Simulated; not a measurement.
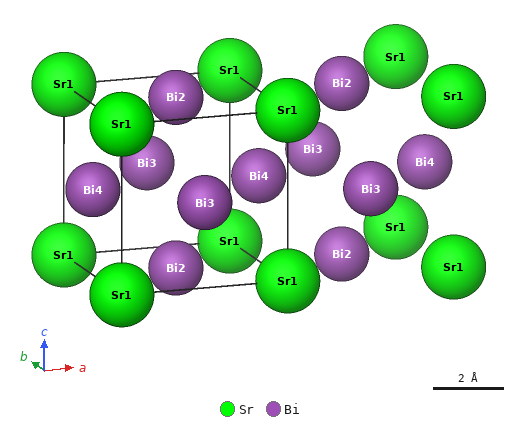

Starting structure of crystalline SrBi₃ (built on the database_221 type). A spheres-only model of the cell of the calculation, repeated 2 × 1 × 1 with one cell outlined, seen slightly off an axis.

Case: structure listed in a database for this formula (Pm-3m, No. 221).

Level of theory: DFT PBE, scalar-relativistic, plane waves, PAW.

Input
```yaml
crystal:
  lattice:
    - [5.05221907, 0.0, 0.0]
    - [0.0, 5.05221907, 0.0]
    - [0.0, 0.0, 5.05221907]
  atoms:
    - { symbol: Sr, position: [0.0, 0.0, 0.0] }
    - { symbol: Bi, position: [0.5, 0.5, 0.0] }
    - { symbol: Bi, position: [0.5, 0.0, 0.5] }
    - { symbol: Bi, position: [0.0, 0.5, 0.5] }
basis:
  ecutwfc: 420
kpoints:
  mp_grid: { grid: [10, 10, 10] }
hamiltonian:
  xc: pbe
scf:
  occupations: { method: gaussian, width: 0.1 }
output:
  forces: true
  stress: true
  eigenvalues: true
relax:
  adjacent_minimum: "off"
  f_tol: 0.01
  max_steps: 80
  cell: { stress_tol: 0.05 }
```

Launched with:
```bash
dft run input.yaml --threads 1 --pin off --max-ram 2560MiB --backend cpu --events-out ev --progress --plain --runs-dir out
```

### What does the optimiser find from here?

Over 2 accepted moves (3 points after the start) the energy falls by 0.9 meV per atom. All forces vanish by symmetry, so only the cell relaxes. Pressure: 0.64 GPa at the start and 0.00 GPa at the end. The SCF was repeated once at an unchanged geometry on a basis and grid sized afresh for the cell, which shifted the energy by 0.1 meV per atom at most. The atoms keep their places relative to the cell (all moves are under 0.005 Å). Cell: a = b = c 5.052 → 5.077 Å (+0.5 %). Volume +1.5 %. Some distances before and after: Sr1–Bi2 3.572 → 3.590 Å. The space group stays Pm-3m (No. 221).

Cost: the PBE cell relaxation behind this (4 atoms in its input) took 64 s of wall time on one thread of Arm Neoverse V1, with a peak memory of 0.48 GiB. The host was shared, and the program was a development build.
